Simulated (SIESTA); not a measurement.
System: Bi₂Te₃ (space group R-3m).

Computed with SIESTA 5.4.2: DFT in numerical atomic orbitals with pseudopotentials, no spin polarisation; energies at scaled volumes of the given cell, shape and fractions fixed, counted from the fit's minimum, third-order Birch-Murnaghan fit. All runs: no spin polarisation.

k mesh 5×5×5; occupations Fermi–Dirac; smearing width 0.05 eV; potentials PseudoDojo 0.4 standard, converted to PSML, two zetas on semicore shells.

Predict the pressure against volume, with one curve for each functional. The cases: PBEsol; LDA.

The fitted equilibrium volumes, smallest first, are LDA 33.255, PBEsol 33.987 Å³/atom. The fitted bulk moduli, smallest first, are PBEsol 52.5, LDA 55.7 GPa. For PBEsol, the pressure falls from 3.99 GPa at volume 31.84 Å³/atom to −2.52 GPa at 35.90 Å³/atom, and changes sign near 33.99 Å³/atom. For LDA, the pressure falls from 2.69 GPa at volume 31.84 Å³/atom to −3.57 GPa at 35.90 Å³/atom, and changes sign near 33.26 Å³/atom.

PBEsol:
| volume (Å³/atom) | pressure (GPa) |
| --- | --- |
| 31.84 | 3.99 |
| 32.52 | 2.58 |
| 33.19 | 1.31 |
| 33.87 | 0.18 |
| 34.55 | −0.82 |
| 35.23 | −1.74 |
| 35.90 | −2.52 |

LDA:
| volume (Å³/atom) | pressure (GPa) |
| --- | --- |
| 31.84 | 2.69 |
| 32.52 | 1.32 |
| 33.19 | 0.11 |
| 33.87 | −0.98 |
| 34.55 | −1.94 |
| 35.23 | −2.81 |
| 35.90 | −3.57 |

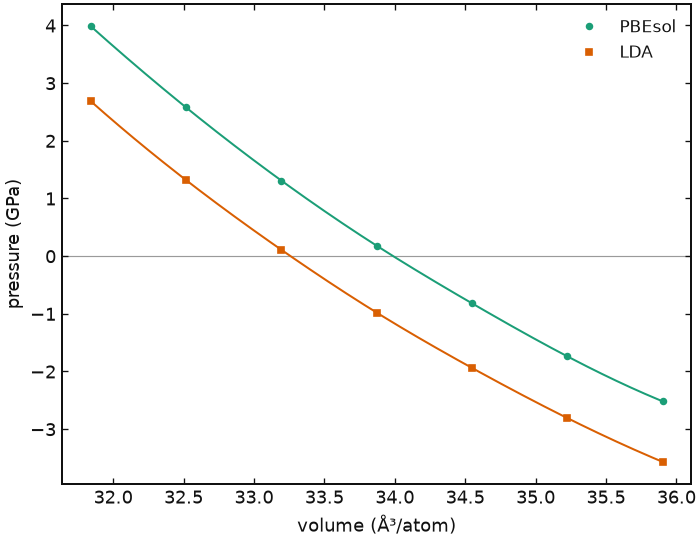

Limits of the calculation: mulliken charges of long orbitals; spin-orbit coupling left out, heavy elements; shape and atomic fractions are frozen while scaling, which makes layered, chain and framework solids too stiff.

Wall-clock times with 5 atoms in the input, where recorded: LDA single point (6 runs), 4 to 4.6 min each; PBEsol single point (6 runs), 5.3 to 6.2 min each; LDA equation of state, 31 min; PBEsol equation of state, 41 min. They ran on one thread of Arm Neoverse V1 or Arm Neoverse V2. The times give a sense of scale, and aren't a controlled comparison. The hosts were shared, so the times are rough.
